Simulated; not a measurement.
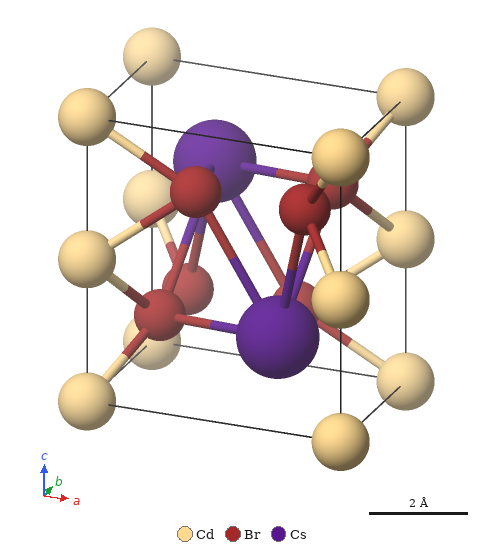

A ball-and-stick rendering, viewed slightly off an axis. The edges of the conventional unit cell are marked. Cell: a = 6.90 Å, b = 6.90 Å, c = 5.93 Å, α = 90.00°, β = 90.00°, γ = 120.00°.

Provenance: a structure as deposited in the Crystallography Open Database, scaled to 102.9 % of the listed volume; not relaxed. It was run through an electronic-structure code as a DFT input.

Question: Caption:

Answer: The formula is CsCdBr$_{3}$. It belongs to space group P6_3/mmc (No. 194) and has a primitive hexagonal lattice. The cell holds 10 atoms (2 Cs, 2 Cd, 6 Br), Z = 2. Cd is coordinated by six Br in an octahedral arrangement at about 2.7 Å. Br bonds to four Cs and two Cd (about 3.4 Å to Cs, 2.7 Å to Cd). The Cs atoms are each bonded to twelve Br at about 3.4 Å. Not all metal-metal contacts are counted. With all bonds counted the structure is a three-dimensional framework. Leaving out the bonds to Cs, what remains is CdBr3 chains along [001].

All computed values are from DFT, PAW plane waves, PBE. Settings: E_cut = 420 eV, a 5×5×5 grid in reciprocal space, cold smearing of 0.15 eV, no spin polarisation.

Question: What is the electronic character?

Answer: A semiconductor at this level, with a gap of 1.89 eV on the k-mesh.

Question: What does a Bader analysis give?

Answer: Cs +0.78 e; Cd +0.89 e; Br -0.56 e.

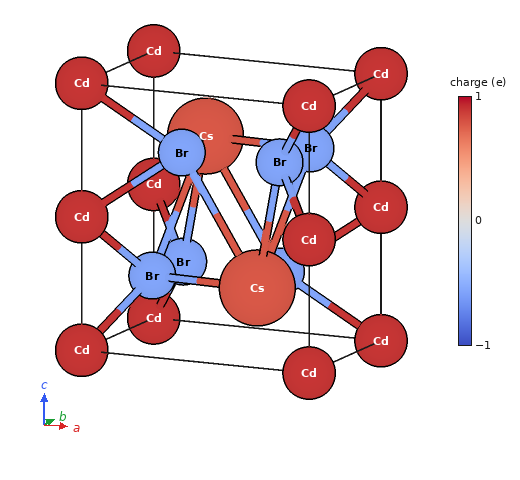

The atoms coloured by those charges. The run's cell of 10 atoms is drawn.

Question: Is the structure in equilibrium?

Answer: No. The largest force is 1.40 eV/Å, on Br. The pressure is 15.5 GPa, so the cell would expand.

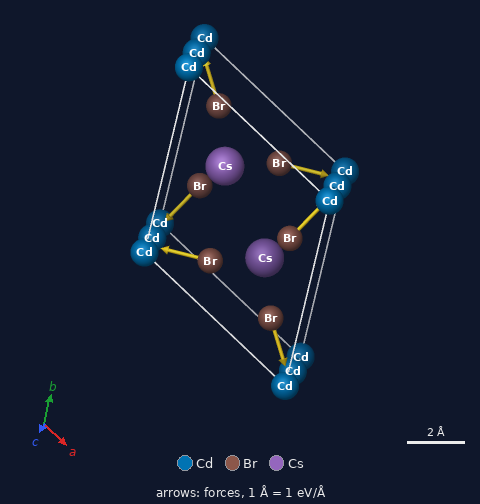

The forces as arrows. The run's cell of 10 atoms is drawn.

Timing: the run behind this (10 atoms in its input) took 88 s (wall time) on one thread (processor not recorded). The program was a development build.
